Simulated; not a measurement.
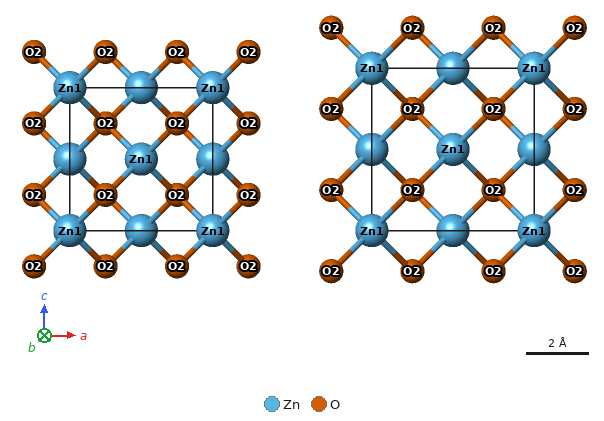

Two geometries of a crystal of ZnO (a generated structure, set up in F-43m) (coarse preliminary run), drawn at one scale. One is the start of a relaxation, the other its converged end. A ball-and-stick model of the conventional cell (4 times the calculation's cell), seen along the b axis. Lengths and directions refer to the drawn axes.

Theory: DFT PBE, scalar-relativistic, plane waves, PAW. Settings: plane-wave cutoff 420 eV; k-point mesh 6 × 6 × 6; occupations gaussian; smearing width 0.1 eV; no spin polarisation; cell and atoms relaxed; force threshold 0.05 eV/Å; at most 60 steps.

> Which of the two is the end point?

The left one is the relaxed one. Case: Hg → Zn, Te → O on all its sites, cell and atoms relaxed. After 4 accepted moves (5 points after the start) the energy has fallen by 1.076 eV per cell of the calculation. All forces vanish by symmetry, so only the cell relaxes. Pressure: −20.96 GPa at the start and −0.50 GPa at the end. At 1 point the geometry stayed and the basis and grid were re-selected for the new cell (energy shift of 10.0 meV per cell of the calculation at most each time). No atom moves by more than 0.005 Å relative to the cell. The volume changes by −31.6 %, with a = b = c 5.250 → 4.624 Å (−11.9 %). Some distances before and after: Zn1–O2 2.273 → 2.002 Å. The space group stays F-43m (No. 216).

Time and hardware: the PBE cell relaxation behind this (2 atoms in its input) took 12 s on one thread (processor not recorded). Command: `dft run input.yaml --threads 1 --pin off --max-ram 1331MiB --backend cpu --events-out ev --progress --plain --runs-dir out`. The program was a development build.
